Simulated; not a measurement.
**MoSe$_{2}$: density, localisation and related maps**

Input

```
crystal:
  lattice:
    - [3.273186894, 0.0, 0.0]
    - [-1.636593447, 2.8346630015, 0.0]
    - [0.0, 0.0, 13.7784802302]
  atoms:
    - { symbol: Mo, position: [0.3333333333, 0.6666666667, 0.25] }
    - { symbol: Mo, position: [0.6666666667, 0.3333333333, 0.75] }
    - { symbol: Se, position: [0.3333333333, 0.6666666667, 0.6184997403] }
    - { symbol: Se, position: [0.6666666667, 0.3333333333, 0.1184997403] }
    - { symbol: Se, position: [0.3333333333, 0.6666666667, 0.8815002597] }
    - { symbol: Se, position: [0.6666666667, 0.3333333333, 0.3815002597] }
basis:
  ecutwfc: 420
kpoints:
  mp_grid: { grid: [12, 12, 4] }
hamiltonian:
  xc: pbe
  pseudopotentials: { kind: paw, paw: { folder: soft_1 } }
  dispersion: d3bj
scf:
  occupations: { method: gaussian, width: 0.05 }
output:
  forces: true
  stress: true
  eigenvalues: true
  write_density: true
  write_potential: true
  elf: true
  volumetric_format: npy
```

Launched as:

```sh
dft run input.yaml --threads 2 --pin off --max-ram 4096MiB --backend cpu --events-out ev --progress --plain --runs-dir out
```

Below, planes, directions and counts refer to the conventional cell (a = 3.27 Å, b = 3.27 Å, c = 13.78 Å, α = 90.00°, β = 90.00°, γ = 120.00°).

Space group P6₃/mmc; a point of a scan over the structure, not its minimum; not relaxed (largest force 1.8 eV/Å); computed pressure about −9 GPa in this cell; computed without spin polarisation; PAW files of the earlier set (soft_1).

Method: DFT PBE+D3(BJ), scalar-relativistic, plane waves, PAW.

Core electrons are frozen (PAW), and the valence fields are smoothed inside the atomic spheres.

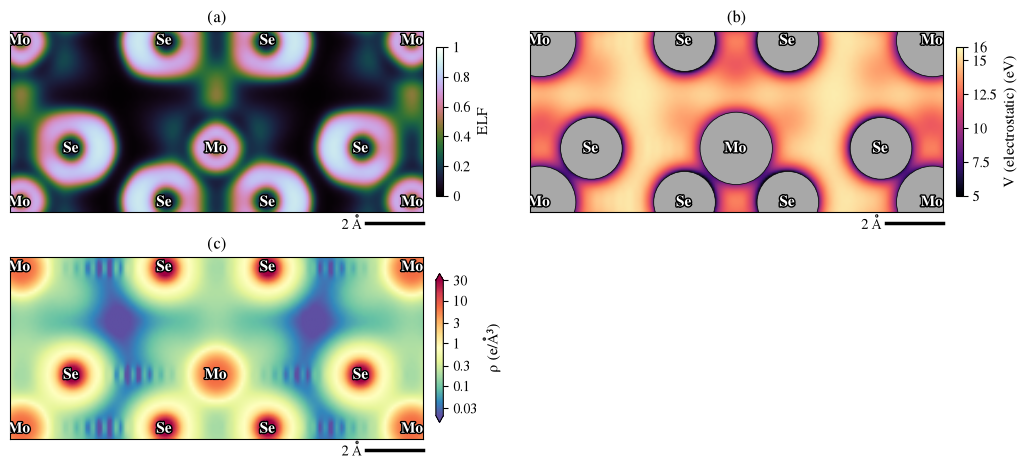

Figure 1. (a) ELF; (b) electrostatic potential (local pseudopotential plus Hartree) felt by an electron; (c) valence electron density on the (110) plane of the conventional cell. Grey discs cover the atomic cores in the potential map.

What do the fields say about this system?

Answer. The plane passes through Mo and Se nuclei.
Mo–Se (2.62 Å): ρ at the midpoint is about 0.46 e/Å³; the ELF is about 0.50 at the midpoint.
The density dies away to nearly zero in the voids.
The features right at Mo lie inside the PAW spheres, where the map follows smoothed inner orbitals and isn't to be read closely.
Outside the cores the potential energy rises away from the atoms and is highest about 2.5 Å from the nearest atoms; its zero is arbitrary.

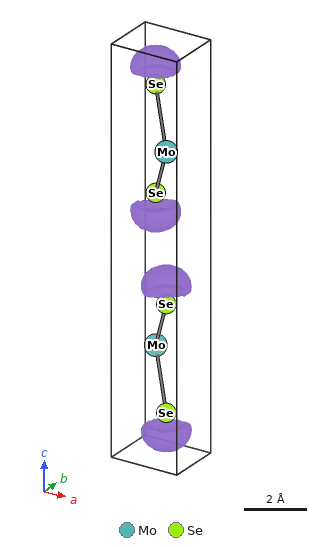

Figure 2. Isosurface of the ELF at 0.8 (purple), seen slightly off an axis. Only the valence region is drawn (cores and ρ < 0.01 e/Å³ removed). Sticks mark near contacts.

Identify the bonds, lone pairs and shells in this picture.

Answer. The ELF exceeds this value in four lobes on Se, pointing away from the bonds (lone pairs), counted in one cell of 6 atoms. Regions shared between cells count once.

Does the calculation give a band gap?

Answer. It is gapped, with a Kohn–Sham gap of 0.71 eV on the k-point mesh (the band edges may lie off the mesh, which would make the gap smaller).

The PBE+D3(BJ) single point behind this (6 atoms in its input) took 27 s of wall time on 2 threads of Arm Neoverse N1, with a peak memory of 0.58 GiB. The host was shared, so the time is rough. The program was a development build.
